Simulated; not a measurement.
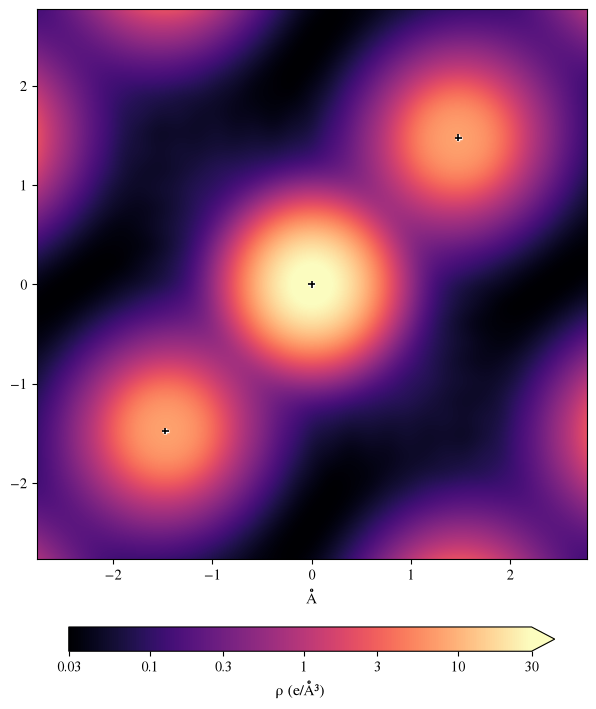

The valence pseudo-density on a plane through atoms (crosses mark nuclei in the plane).

Method: DFT, r2SCAN, plane waves, PAW.

Candidates:
A. In3Sb2As, a = 4.53 Å, b = 13.60 Å, c = 6.40 Å, α = 90.00°, β = 90.00°, γ = 90.00°. Space group Imm2; started from the ordered alloy on zincblende lattice prototype, which need not be the ambient phase.
B. HfO2, a = 4.84 Å, b = 4.84 Å, c = 3.22 Å, α = 90.00°, β = 90.00°, γ = 90.00°. Space group P4₂/mnm; a cell that goes back to a database of computed crystals (as listed there, or changed since), not necessarily the ambient phase; started from the database structure prototype, which need not be the ambient phase.
C. Ga2SbP, a = 4.10 Å, b = 4.10 Å, c = 40.20 Å, α = 90.00°, β = 90.00°, γ = 120.00°. Space group R3m; started from the ordered alloy on zincblende lattice prototype, which need not be the ambient phase.

Which system is this?

Candidate B: HfO2 on the (001) plane of the conventional cell, which holds Hf and O. Hf–O (2.09 Å): ρ is about 0.75 e/Å³ halfway.

Wall times: r2SCAN single point (8 atoms), 61 s; r2SCAN relaxation (2 runs, 6 atoms), 37 s to 2.2 min each. They ran on 4 threads of Arm Neoverse V1 or Arm Neoverse V2. Each time covers all that its run computed. The hosts were shared, and the program was a development build.
